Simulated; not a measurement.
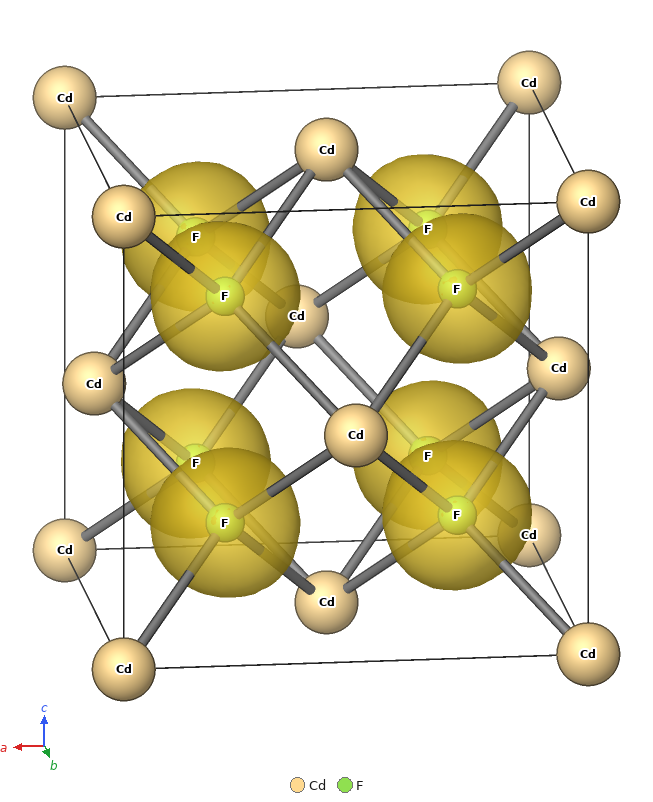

CdF₂. Isosurface of the ELF at 0.6 (yellow), seen at an oblique angle. Core shells and regions of very low density are left out. Sticks mark near contacts.

Space group Fm-3m.

Level of theory: DFT PBEsol, scalar-relativistic, plane waves, PAW.

In a PAW calculation such maps are meaningful between the atoms, not at the nuclei.

> Describe the localisation domains.

The surface consists of eight regions wrapped around F (the valence shell of each), counted in one cell of 12 atoms. Regions shared between cells count once. Profiles from the grid: Cd–F (2.33 Å): the ELF peaks at about 0.80 in the valence shell of F, 0.6 Å from its nucleus, and drops to about 0.05 between the two atoms: no shared electron pair shows on this line.

Cost: the PBEsol single point behind this (3 atoms in its input) took 2.2 s of wall time on one thread of Arm Neoverse V1, with a peak memory of 0.31 GiB. The host was shared, so the time is rough. The program was a development build.
